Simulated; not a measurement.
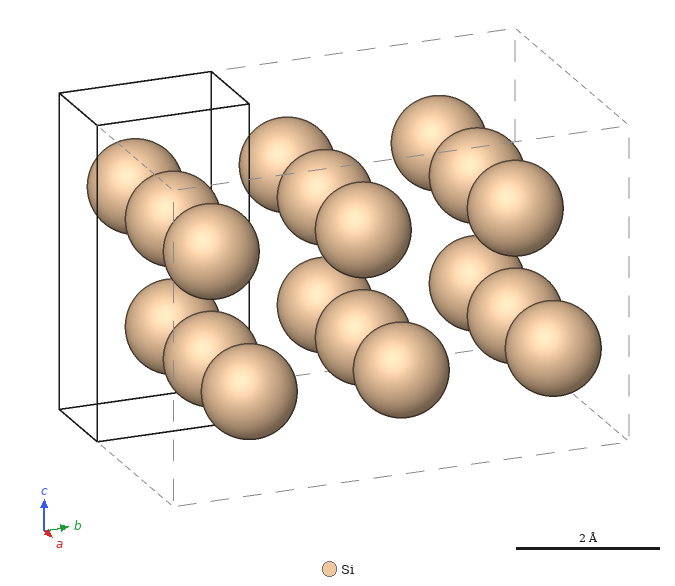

A spheres-only rendering, viewed slightly off an axis. The drawing covers 3×3×1 cells, and the solid lines enclose one conventional unit cell. Cell: a = 2.826 Å, b = 2.826 Å, c = 4.506 Å, α = 90.00°, β = 90.00°, γ = 120.00°.

Summary of the structure:

- The element is silicon.
- It is primitive hexagonal, space group P6_3/mmc (No. 194).
- It belongs to the family called hexagonal close-packed (Mg type).
- The cell holds two atoms.
- Si bonds to twelve Si in an anticuboctahedral arrangement at about 2.8 Å.

The initial geometry was a structure listed in the Materials Project. The cell was then strained or its atoms displaced on purpose. It went into a calculation with the program.

At this level of theory the cell isn't at rest (stretched, at -8 GPa), so its distances can differ from those at equilibrium, the more so the softer the solid.

Run time: the PBEsol single point behind this (2 atoms in its input) took 3.1 s on one thread (processor not recorded). The program was a development build.
